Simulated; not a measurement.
# Two runs on ZrS2

System: ZrS2 (P-3m1, 3 atoms in the cell).
Method of run 1: DFT, PBE, dispersion d3bj, plane waves, PAW, no spin polarisation.

The structure derives from a Materials Project entry. Text and figures count atoms from 1; the logs count them from 0 in places.

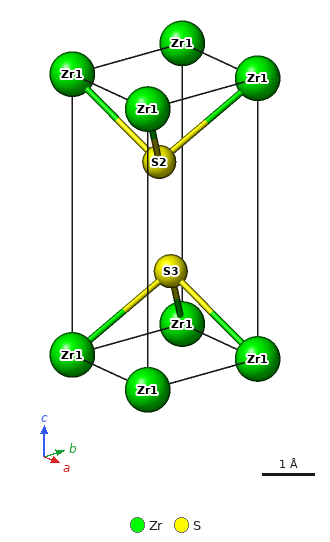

Figure 1. The structure as given in the input (ball-and-stick view of the cell of the calculation, seen slightly off an axis; atoms are numbered from 1 in the order of the input). An atom can appear more than once, as a periodic image. Near neighbours in the periodic cell (some may lie outside the picture): Zr has 6 S at 2.54 Å; S has 3 Zr at 2.54 Å.

## The input, run 1
```yaml
crystal:
  lattice:
    - [3.5877989954, 0.0, 0.0]
    - [-1.7938994977, 3.1071250737, 0.0]
    - [0.0, 0.0, 5.5191071382]
  atoms:
    - { symbol: Zr, position: [0.0, 0.0, 0.0] }
    - { symbol: S, position: [0.6666666667, 0.3333333333, 0.7336389303] }
    - { symbol: S, position: [0.3333333333, 0.6666666667, 0.2663610697] }
  symmetry: { detect: false }
basis:
  ecutwfc: 420
kpoints:
  mp_grid: { grid: [12, 12, 6] }
hamiltonian:
  xc: pbe
  dispersion: d3bj
scf:
  occupations: { method: gaussian, width: 0.02 }
output:
  forces: true
  eigenvalues: true
  stress: true
```

Command:
```bash
dft run input.yaml --threads 1 --pin off --max-ram 2560MiB --backend cpu --events-out ev --progress --plain --runs-dir out
```

Hardware: 1 thread of Arm Neoverse V1, 24 GiB of memory available, shared host.

## Output, shortened to warnings, some set-up lines, iterations and results (run 1)
```
Basis set: ecut = 420 eV, 1177 PW (Γ), exchange–correlation on 48×48×80 points (8 copies of the dense FFT grid, shifted against one another)
Symmetry: 1 space group operations
k-points: 436 of 864 (time reversal used)
Initial density: superposition of atomic densities (neutral atoms: chi_scale 0, normalization atom), corrected by the library's trained network
[...]
SCF iter   1: F=—  HF=-5993.639864 eV  |F-HF|=—  |Δ(HF+E_count)|=         —  Δρ=1.47e-3  dr2=1.26e-3  ethr=1.77e-3  ⟨swp⟩=6.1  Hψ=39364  notcnv=0
SCF iter   2: F=—  HF=-5993.638818 eV  |F-HF|=—  |Δ(HF+E_count)|=   1.05e-3  Δρ=7.75e-4  dr2=3.64e-4  ethr=5.25e-6  ⟨swp⟩=2.1  Hψ=15817  notcnv=0
SCF iter   3: F=—  HF=-5993.639007 eV  |F-HF|=—  |Δ(HF+E_count)|=   1.90e-4  Δρ=2.33e-4  dr2=7.10e-5  ethr=1.52e-6  ⟨swp⟩=2.0  Hψ=9592  notcnv=0
SCF iter   4: F=—  HF=-5993.638975 eV  |F-HF|=—  |Δ(HF+E_count)|=   3.23e-5  Δρ=8.87e-5  dr2=5.19e-6  ethr=2.96e-7  ⟨swp⟩=2.7  Hψ=9849  notcnv=0
SCF iter   5: F=—  HF=-5993.638978 eV  |F-HF|=—  |Δ(HF+E_count)|=   2.86e-6  Δρ=3.14e-5  dr2=1.72e-6  ethr=2.16e-8  ⟨swp⟩=2.0  Hψ=9664  notcnv=0
SCF iter   6: F=—  HF=-5993.638978 eV  |F-HF|=—  |Δ(HF+E_count)|=   2.38e-7  Δρ=8.24e-6  dr2=1.01e-7  ethr=7.16e-9  ⟨swp⟩=2.7  Hψ=9389  notcnv=0
SCF iter   7: F=-5993.638978 eV  HF=-5993.638978 eV  |F-HF|=9.08e-10  |Δ(HF+E_count)|=   1.17e-8  Δρ=1.67e-6  dr2=2.48e-9  ethr=4.17e-10  ⟨swp⟩=4.0  Hψ=22516  notcnv=0
SCF 1 converged in 7 iterations: F = -5993.638978 eV  dr2 = 2.48e-9
SCF converged after 7 iterations
Free energy (F): -5993.638978 eV
Harris-Foulkes:  -5993.638978 eV  (|F-HF|=9.08e-10)
Internal energy: -5993.638978 eV  (E = F + TS)
E sigma→0 (E₀):  -5993.638978 eV
Fermi energy:    9.066084 eV
--- Per-component energies (eV) ---
  E_band       = -131.900702
  E_kinetic    = 549.712136
  E_local      = -1128.248932  (includes V_loc(G=0)·N_el)
  E_nonlocal   = 134.895409
  E_hartree    = 384.836829
  E_xc         = -358.018413
  E_vxc        = -368.558819  (∫ρ·V_xc dr)
  E_paw        = -4153.991395  (= ΣΔE_a)
  E_vpaw       = -89.375041  (= ΣTr[D̂ρ^β])
  E_aug_tail   = 0.000026  (compensation charges beyond the density's cutoff)
  E_ewald      = -1421.657169
  E_disp       = -1.167468  (pairwise vdW)
  E_smearing   = -0.000000  (= −TS)
  E_closure    = 0.000000  (closes the sum)
  Σ components = -5993.638978   (vs F -5993.638978, Δ=0.00e0)
--- Forces (eV/Å), atoms counted from 1 ---
  atom   1  Zr    -0.00000001    -0.00000001     0.00000050
  atom   2  S      0.00000005    -0.00000003    -0.00451543
  atom   3  S     -0.00000005     0.00000003     0.00451653
  max |Σ_I F_I| component: 1.60e-6 eV/Å
--- Stress (GPa, compression-positive) ---
        2.812627       0.000000      -0.000000
        0.000000       2.812627       0.000000
       -0.000000       0.000000       2.703248
  P = ⅓ Tr σ = 2.7762 GPa (27.762 kbar)
```

For run 2 the input was changed thus:
```diff
-    - [3.5877989954, 0.0, 0.0]
-    - [-1.7938994977, 3.1071250737, 0.0]
-    - [0.0, 0.0, 5.5191071382]
+    - [3.5263703347, 0.0, 0.0]
+    - [-1.7631851674, 3.053926293, 0.0]
+    - [0.0, 0.0, 5.3484016291]
-    - { symbol: S, position: [0.6666666667, 0.3333333333, 0.7336389303] }
-    - { symbol: S, position: [0.3333333333, 0.6666666667, 0.2663610697] }
-  symmetry: { detect: false }
+    - { symbol: S, position: [0.6666666667, 0.3333333333, 0.7229135087] }
+    - { symbol: S, position: [0.3333333333, 0.6666666667, 0.2770864913] }
+  hubbard: { sites: [{ species: Zr, l: d, u_eff: 4.0 }], double_counting: amf }
+  mixing: { algorithm: msr1, beta: 0.1 }
```

How does run 2 compare with run 1?

The total energies belong to different models, so their difference says nothing on which is more stable or more accurate. The gap on the mesh goes from 0.34 to 0.21 eV. The pressure goes from 2.78 to 7.86 GPa. The largest force goes from 0.005 to 0.031 eV/Å. The volume per atom goes from 20.51 to 19.20 Å³. The SCF takes 10 iterations against 7. The irreducible k-points go from 436 to 100. The plane waves at Γ go from 1177 to 1103. On the same kind of shared host run 2 took about 0.2 times as long. The two runs start from different initial densities, which also moves the count.

## Output, shortened to warnings, some set-up lines, iterations and results (run 2)
```
Basis set: ecut = 420 eV, 1103 PW (Γ), exchange–correlation on 48×48×72 points (8 copies of the dense FFT grid, shifted against one another)
Symmetry: 12 space group operations
k-points: 100 of 864
Initial density: superposition of atomic densities (chi_scale 0.1, normalization cell, long waves of neutral atoms under a Hubbard term (reshape's long-wave potential 0.03 eV rms, cloud 2.80 Å wide))
[...]
SCF iter   1: F=—  HF=-5995.023033 eV  |F-HF|=—  |Δ(HF+E_count)|=         —  Δρ=5.96e-2  dr2=7.43e0  ethr=3.10e-3  ⟨swp⟩=6.0  Hψ=9086  notcnv=0
SCF iter   2: F=—  HF=-5994.040684 eV  |F-HF|=—  |Δ(HF+E_count)|=   9.82e-1  Δρ=3.84e-2  dr2=2.29e0  ethr=3.10e-3  ⟨swp⟩=2.7  Hψ=3038  notcnv=0  defer=2
SCF iter   3: F=—  HF=-5993.615144 eV  |F-HF|=—  |Δ(HF+E_count)|=   4.26e-1  Δρ=2.14e-2  dr2=2.51e-1  ethr=3.10e-3  ⟨swp⟩=2.8  Hψ=2671  notcnv=0  defer=2
SCF iter   4: F=—  HF=-5993.626618 eV  |F-HF|=—  |Δ(HF+E_count)|=   1.15e-2  Δρ=9.83e-3  dr2=4.64e-2  ethr=1.05e-3  ⟨swp⟩=2.2  Hψ=3043  notcnv=0
SCF iter   5: F=—  HF=-5993.650813 eV  |F-HF|=—  |Δ(HF+E_count)|=   2.42e-2  Δρ=2.58e-3  dr2=5.12e-3  ethr=1.93e-4  ⟨swp⟩=2.1  Hψ=2791  notcnv=0
SCF iter   6: F=—  HF=-5993.651099 eV  |F-HF|=—  |Δ(HF+E_count)|=   2.86e-4  Δρ=5.12e-4  dr2=1.78e-4  ethr=2.13e-5  ⟨swp⟩=2.5  Hψ=2698  notcnv=0
SCF iter   7: F=—  HF=-5993.651123 eV  |F-HF|=—  |Δ(HF+E_count)|=   2.43e-5  Δρ=1.46e-4  dr2=2.07e-5  ethr=7.40e-7  ⟨swp⟩=2.1  Hψ=2599  notcnv=0
SCF iter   8: F=—  HF=-5993.651121 eV  |F-HF|=—  |Δ(HF+E_count)|=   2.02e-6  Δρ=6.68e-5  dr2=5.18e-6  ethr=8.61e-8  ⟨swp⟩=2.2  Hψ=2147  notcnv=0
SCF iter   9: F=—  HF=-5993.651121 eV  |F-HF|=—  |Δ(HF+E_count)|=   6.34e-7  Δρ=1.53e-5  dr2=2.58e-7  ethr=2.16e-8  ⟨swp⟩=2.4  Hψ=2302  notcnv=0
SCF iter  10: F=-5993.651121 eV  HF=-5993.651121 eV  |F-HF|=7.46e-11  |Δ(HF+E_count)|=   3.01e-8  Δρ=8.23e-7  dr2=2.89e-10  ethr=4.17e-10  ⟨swp⟩=4.6  Hψ=6086  notcnv=0
SCF 1 converged in 10 iterations: F = -5993.651121 eV  dr2 = 2.89e-10
SCF converged after 10 iterations
Free energy (F): -5993.651121 eV
Harris-Foulkes:  -5993.651121 eV  (|F-HF|=7.46e-11)
Internal energy: -5993.651121 eV  (E = F + TS)
E sigma→0 (E₀):  -5993.651121 eV
Fermi energy:    10.240575 eV
--- Per-component energies (eV) ---
  E_band       = -108.767901
  E_kinetic    = 553.049226
  E_local      = -1042.680862  (includes V_loc(G=0)·N_el)
  E_nonlocal   = 135.236920
  E_hartree    = 352.853105
  E_xc         = -359.172131
  E_vxc        = -370.130725  (∫ρ·V_xc dr)
  E_hubbard    = -0.167578  (on-site DFT+U / exact-exchange correction)
  E_vhub       = -0.335152  (the Hubbard potential's part of the band-sum identity)
  E_paw        = -4154.208938  (= ΣΔE_a)
  E_vpaw       = -89.613502  (= ΣTr[D̂ρ^β])
  E_aug_tail   = 0.000026  (compensation charges beyond the density's cutoff)
  E_ewald      = -1477.306897
  E_disp       = -1.253991  (pairwise vdW)
  E_smearing   = -0.000000  (= −TS)
  E_closure    = -0.000000  (closes the sum)
  Σ components = -5993.651121   (vs F -5993.651121, Δ=0.00e0)
DFT+U double counting: amf (around mean field; hamiltonian.hubbard.double_counting)
--- Forces (eV/Å), atoms counted from 1 ---
  atom   1  Zr     0.00000000    -0.00000000     0.00000000
  atom   2  S      0.00000000     0.00000000     0.03141527
  atom   3  S     -0.00000000    -0.00000000    -0.03141527
  max |Σ_I F_I| component: 1.85e-17 eV/Å
--- Stress (GPa, compression-positive) ---
        8.155287      -0.000000      -0.000000
       -0.000000       8.155287       0.000000
        0.000000       0.000000       7.263045
  P = ⅓ Tr σ = 7.8579 GPa (78.579 kbar)
Occupation matrices written to [file]
```

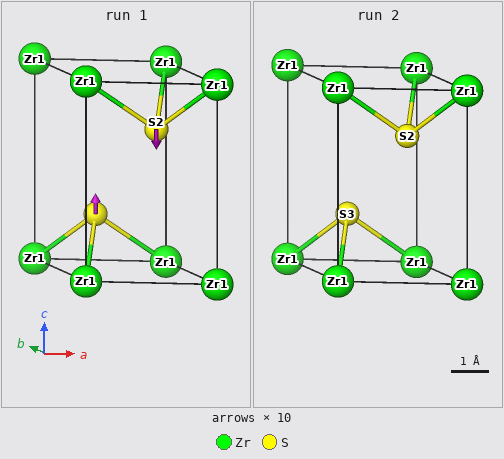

Figure 2. The two input geometries at one scale (ball-and-stick view of the cell of the calculation, seen slightly off an axis). The pink arrows on the first give the shifts of the atoms relative to the cell, magnified 10 times. The largest moves relative to the cell, 0.057 Å, are those of S2 and S3. Zr stays in place. The volume changes by −6.4 %, with a = b 3.588 → 3.526 Å (−1.7 %), c 5.519 → 5.348 Å (−3.1 %). Among the contacts that change: Zr1–S2 2.540 → 2.518 Å.

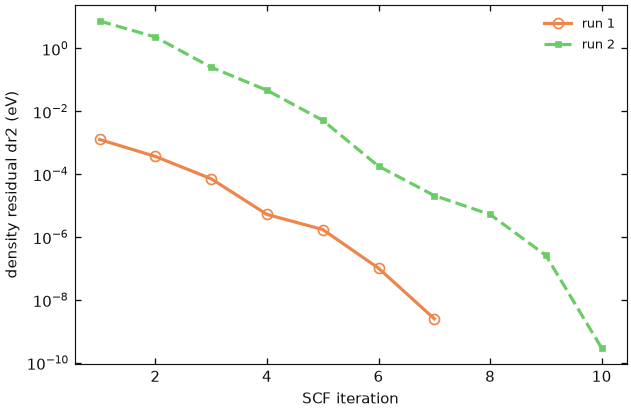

Figure 3. Convergence of the two runs: density residual dr2 against the SCF iteration. Run 1 takes 7 iterations in all, and run 2 takes 10.

## The two runs side by side

| quantity | run 1 | run 2 |
| --- | --- | --- |
| outcome | converged | converged |
| free energy per atom (eV) | −1997.8797 | −1997.8837 |
| gap on the mesh (eV) | 0.34 | 0.21 |
| pressure (GPa) | 2.78 | 7.86 |
| volume per atom (Å³) | 20.51 | 19.20 |
| largest force (eV/Å) | 0.005 | 0.031 |
| SCF iterations | 7 | 10 |
| irreducible k-points | 436 | 100 |
| plane waves at Γ | 1177 | 1103 |
| wall time (shared host) | 44 s | 9 s |

For run 2: The cell is under a pressure of 7.9 GPa at this level, so it is not at its volume of zero pressure.
